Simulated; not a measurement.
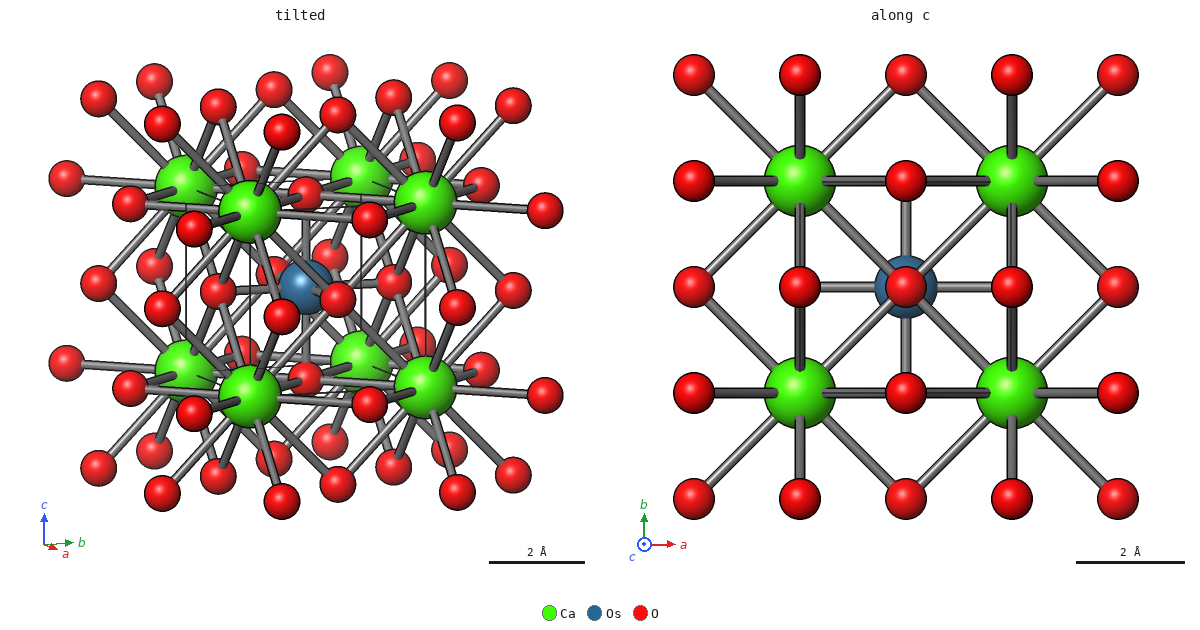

Ball-and-stick representation of a periodic structure, projected slightly off an axis and along the c axis. Lines trace the edges of the conventional unit cell. Some neighbours outside the box are added.

Pairs joined by sticks: Ca–O up to 3.15 Å, O–Os up to 2.49 Å (cut-off distances).

The composition is CaOsO$_{3}$.

Q: Which prototype does it follow?

A: Cubic perovskite.

Q: To which atoms is each Ca bonded?

A: Each Ca has twelve O in a cuboctahedral arrangement at about 2.8 Å.

Q: Give the coordination environment of Os.

A: Each Os has six O in an octahedral arrangement at about 2.0 Å.

Q: How far does the bonding extend?

A: The bonds build a three-dimensional framework.

It goes back to a structure listed in the Materials Project. Earlier steps of the study may have refined or changed the cell and positions. A calculation with the program used it as input.

Time and hardware: the PBE single point behind this (5 atoms in its input) took 32 s of wall time on one thread of Arm Neoverse V1, with a peak memory of 0.42 GiB. The host was shared with other jobs. The program was a development build.
